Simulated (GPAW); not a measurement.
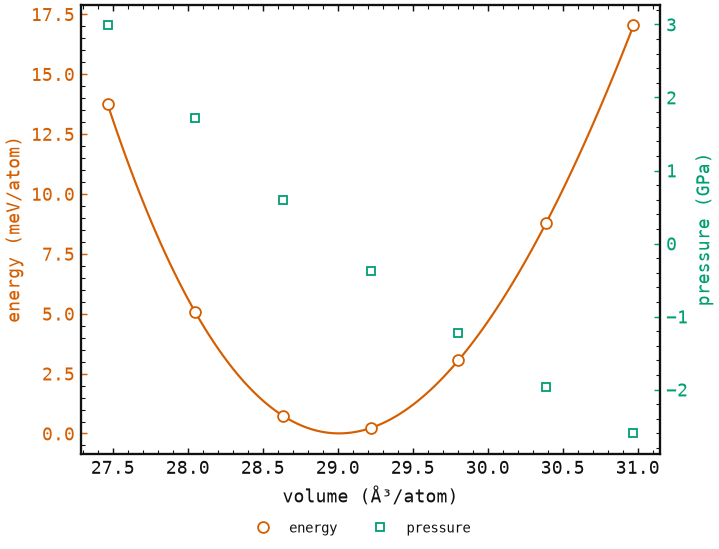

The plot gives the computed energy and pressure against volume for InTe, space group Fm-3m (No. 225).

Cell as given: a = 4.356 Å, b = 4.356 Å, c = 4.356 Å, α = 60.00°, β = 60.00°, γ = 60.00°; 2 atoms.

Calculation (GPAW 26.7.0): PAW DFT in plane waves, on a grid or in atomic orbitals, no spin polarisation; energies at scaled volumes of the given cell, shape and fractions fixed, counted from the fit's minimum, third-order Birch-Murnaghan fit. Level: PBEsol.

k mesh 6×6×6; occupations Fermi–Dirac; smearing width 0.05 eV; potentials PAW data sets made by gpaw setup for the functional; wave cutoff 600 eV; program settings basis pw.

The numbers behind the figure:

```csv
volume (Å³/atom),energy (meV/atom),pressure (GPa)
27.46,13.74,2.99
28.05,5.06,1.72
28.63,0.73,0.60
29.22,0.22,-0.38
29.80,3.05,-1.23
30.39,8.77,-1.96
30.97,17.04,-2.60
```

The PBEsol equation of state behind this (2 atoms in its input) needed 73 s of wall time on one thread of Arm Neoverse V1. The host was shared with other jobs, which can slow a run.
